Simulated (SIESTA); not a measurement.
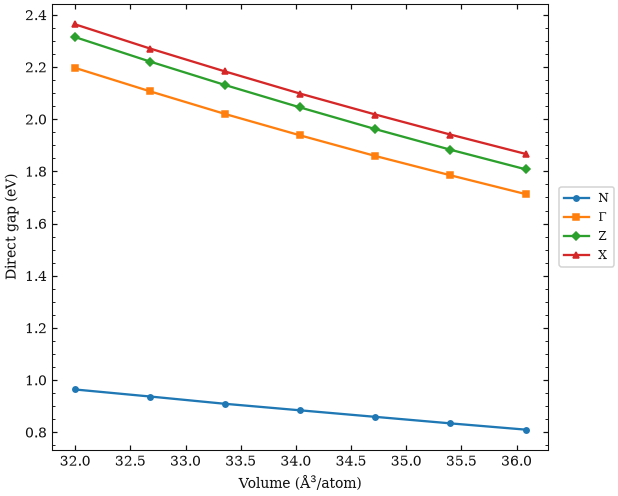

Direct gap at each named k point. In reduced coordinates of the cell that was run, N is (0, 0.5, 0), Z is (0.5, 0.5, −0.5) and X is (0, 0, 0.5).

System: CsAuBr$_{3}$, space group I4/mmm, 10 atoms in the primitive cell. The cell is scaled at fixed shape and fractional positions. At 34.04 Å³/atom, a = 7.759 Å, c = 11.308 Å (tetragonal axes). Computed with SIESTA: LDA, PseudoDojo 0.4 standard (LDA files), no spin polarisation, no spin-orbit coupling, 4×4×4 k mesh, Fermi-Dirac smearing of 0.05 eV.

Question: How does each gap move from 32.00 Å³/atom to 36.08 Å³/atom?

Answer: N falls by 0.15 eV, Γ falls by 0.49 eV, Z falls by 0.51 eV and X falls by 0.49 eV.

Question: What are the deformation potentials dE/d ln V?

Answer: Straight lines against ln V have slopes of −1.3 eV at N, −4.0 eV at Γ, −4.2 eV at Z and −4.1 eV at X.

The values:
```
       volume  N (eV)  Γ (eV)  Z (eV)  X (eV)
32.00 Å³/atom    0.96    2.20    2.31    2.36
32.68 Å³/atom    0.94    2.11    2.22    2.27
33.36 Å³/atom    0.91    2.02    2.13    2.18
34.04 Å³/atom    0.88    1.94    2.04    2.10
34.72 Å³/atom    0.86    1.86    1.96    2.02
35.40 Å³/atom    0.83    1.79    1.88    1.94
36.08 Å³/atom    0.81    1.71    1.81    1.87
```

The basis of atomic orbitals isn't converged, which shifts gaps and empty levels. Spin-orbit coupling is left out, which matters for Au and Br. LDA, GGA and most meta-GGA functionals understate gaps. 32.00 Å³/atom and 32.68 Å³/atom: forces of over 1 eV/Å show positions far from the minimum, so gaps and moduli don't describe the material at rest.

Timing: 7 timed runs behind this (LDA single point; inputs of 10 atoms) took 1.7 to 1.9 min of wall time each (median 1.8 min), on one thread of Arm Neoverse V2. Launch command of the longest: `siesta CsAuBr3.fdf > CsAuBr3.out 2>&1`. The hosts were shared with other jobs, which can slow a run.
